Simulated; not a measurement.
Here is a crystal structure:

```
CELL_PARAMETERS angstrom
4.47357 0.00000 0.00000
-2.23679 3.87423 0.00000
0.00000 0.00000 4.75554
ATOMIC_POSITIONS crystal
Na 0.00000 0.00000 0.50000
Na 0.33333 0.66667 0.00000
Na 0.66667 0.33333 0.00000
N 0.00000 0.00000 0.00000
```

> Give a crystallographic description of this input.

The structure is one of Na$_{3}$N. Space group: P6/mmm (No. 191). Lattice: primitive hexagonal. In the cell are 3 Na, 1 N, which makes 1 formula unit. Around each N lie eight Na at 2.38 to 2.58 Å. The bonds build a three-dimensional framework.

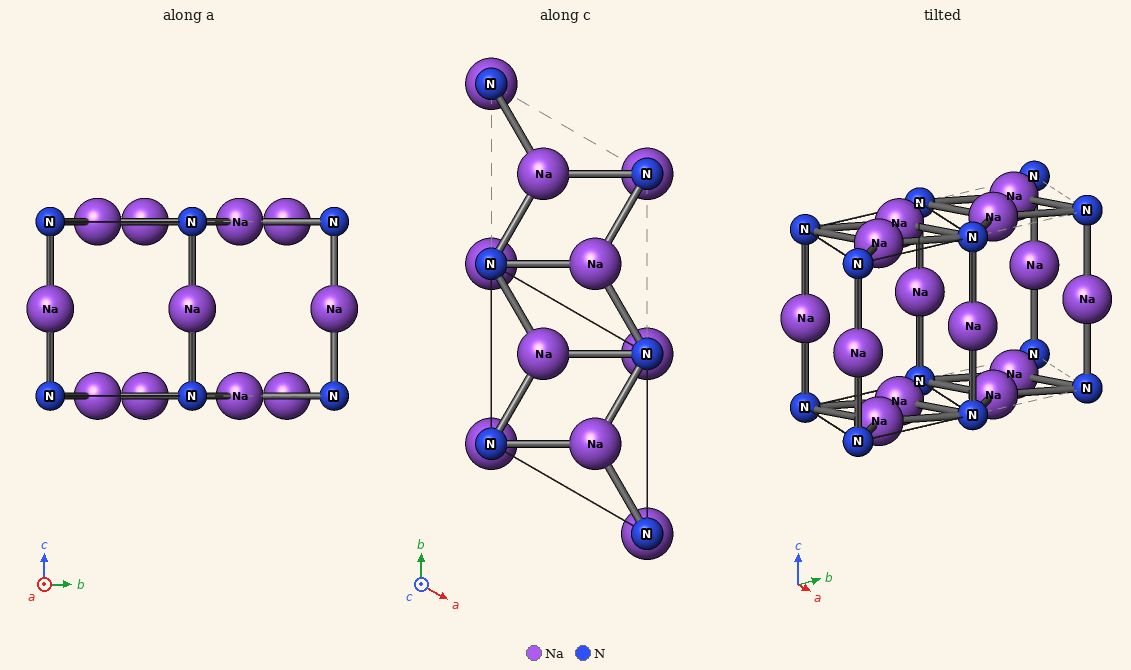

The image is a ball-and-stick drawing of a crystal, viewed along the a axis, along the c axis and slightly off an axis. The solid frame is a single conventional unit cell within a 1×2×1 block. Colours: sodium purple, nitrogen blue.

Its origin is a measured structure from the Crystallography Open Database, with elements exchanged, so it need not be a known form of the compound. This is the structure after a relaxation with DFT PBE, scalar-relativistic, plane waves, PAW.

The PBE cell relaxation behind this (4 atoms in its input) took 23 s of wall time on one thread of Arm Neoverse V1, with a peak memory of 0.43 GiB. Launch command: `dft run input.yaml --threads 1 --pin off --max-ram 2560MiB --backend cpu --events-out ev --progress --plain --runs-dir out`. The host was shared, and the program was a development build.
